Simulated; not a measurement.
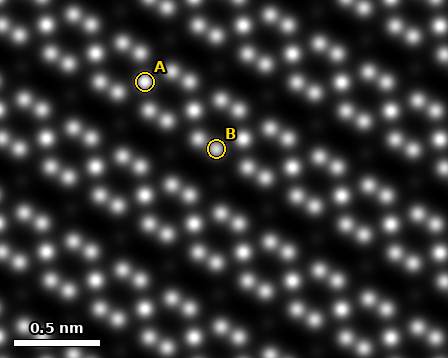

Integrated-DPC-like image of LiSn4Ir (I4/mcm, No. 140) along [100]. Simulated as the projected potential of neutral atoms (B = 0.5 Å²) blurred by a 0.57 Å probe, the thin-sample limit of integrated differential phase contrast. Atomic positions: coordinates from a relaxation with the program, DFT, PAW plane waves, pbe.

```cif
data_structure
_symmetry_space_group_name_H-M 'I4/mcm'
_symmetry_Int_Tables_number 140
_cell_length_a 6.6804
_cell_length_b 6.6804
_cell_length_c 11.5322
_cell_angle_alpha 90.000
_cell_angle_beta 90.000
_cell_angle_gamma 90.000
_cell_volume 514.66
loop_
_atom_site_label
_atom_site_type_symbol
_atom_site_symmetry_multiplicity
_atom_site_Wyckoff_symbol
_atom_site_fract_x
_atom_site_fract_y
_atom_site_fract_z
_atom_site_occupancy
Ir1 Ir 4 a 0.50000 0.50000 0.25000 1
Li1 Li 4 c 0.50000 0.50000 0.00000 1
Sn1 Sn 16 l 0.65854 0.84146 0.36473 1
```

> Assign the marked columns.

A: Ir (1 Ir per 6.68 Å along the beam; the brightest kind). B: Sn (1 Sn per 6.68 Å along the beam; about 80 % of the brightest peak). Brightness is counted from the darkest point of the image.

Run time: the run behind this (12 atoms in its input) took 2.2 min (wall time) on 2 threads of Arm Neoverse V2. Launch command: `dft run input.yaml --threads 2 --pin off --max-ram 3584MiB --backend cpu --events-out ev --progress --plain --runs-dir out`. The host was shared with other jobs. The program was a development build.
